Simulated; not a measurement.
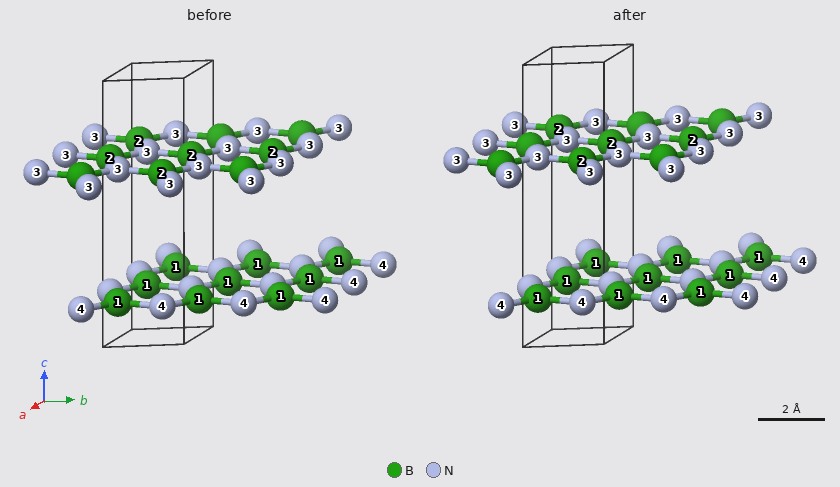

Left: crystalline BN (set up in P6_3/mmc). Right: the same structure after one change, at the same scale. The picture is a ball-and-stick view of the cell of the calculation, repeated 3 × 3 × 1 with one cell outlined, seen slightly off an axis.

These are results of DFT PBE, scalar-relativistic, plane waves, PAW, not measurements. Settings: plane-wave cutoff 420 eV; k-point mesh 12 × 12 × 4; occupations gaussian; smearing width 0.02 eV; no spin polarisation.

Question: Which change leads from the left to the right?

Answer: Strain along c alone, +6.0 %, is applied. Symmetry leaves the atoms no freedom, so this is a single point.

Question: How do the computed properties respond?

Answer: The energy changes by less than 1 meV per atom. The pressure goes from 0.0 to 0.0 GPa. All forces vanish by symmetry. The space group stays P6_3/mmc (No. 194).

Limits of the set-up: without a dispersion correction the spacing of layers or molecules that only dispersion holds together is unreliable.

Timing: of two of the runs behind this (PBE single point; inputs of 4 atoms), the shorter took 0.88 s of wall time and the longer 4.4 s, on one thread of Intel Xeon 6975P-C (Granite Rapids) or Intel Xeon at 2.5 GHz (Skylake/Cascade Lake). The hosts were shared with other jobs. The program was a development build.
